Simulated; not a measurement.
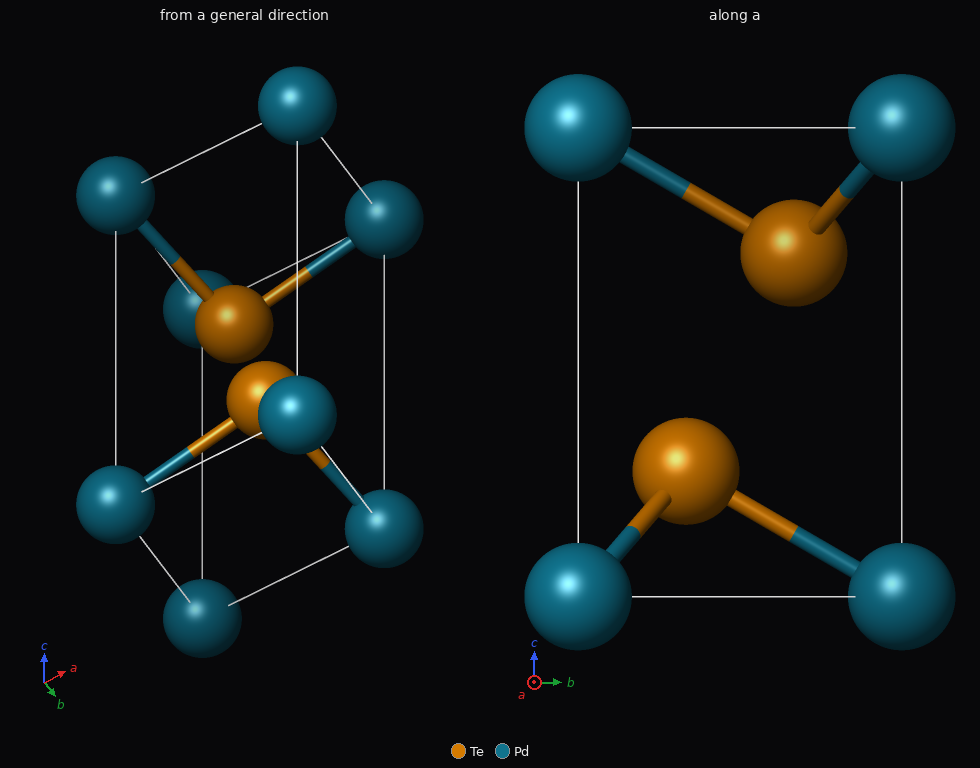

The figure gives a ball-and-stick picture of the atoms, viewed from a general direction and along the a axis. The frame is the conventional unit cell; atoms at its boundary are shown with their periodic copies.

Formula?

Te2Pd. The cell holds 2 Te, 1 Pd, counting shared atoms by their share.

What lattice type does the structure have?

Primitive hexagonal lattice; the crystal system is trigonal.

Structure type?

Cadmium iodide (CdI₂, 1T) type.

How many neighbours does Te have, and of what kind?

Each Te has three Pd in a trigonal pyramidal arrangement.

How do the bonded atoms link up through the crystal?

The contacts within bonding distance build Te2Pd layers parallel to (001).

The cell started as a structure based on an entry of the Crystallography Open Database. Earlier steps of the study may have refined or changed the cell and positions. The program was used for an electronic-structure calculation on it.

Cost: the PBEsol single point behind this (3 atoms in its input) took 31 s (wall time) on one thread (processor not recorded). The command was `dft run input.yaml --threads 1 --pin off --max-ram 3072MiB --backend cpu --events-out ev --progress --plain --runs-dir out`. The program was a development build.
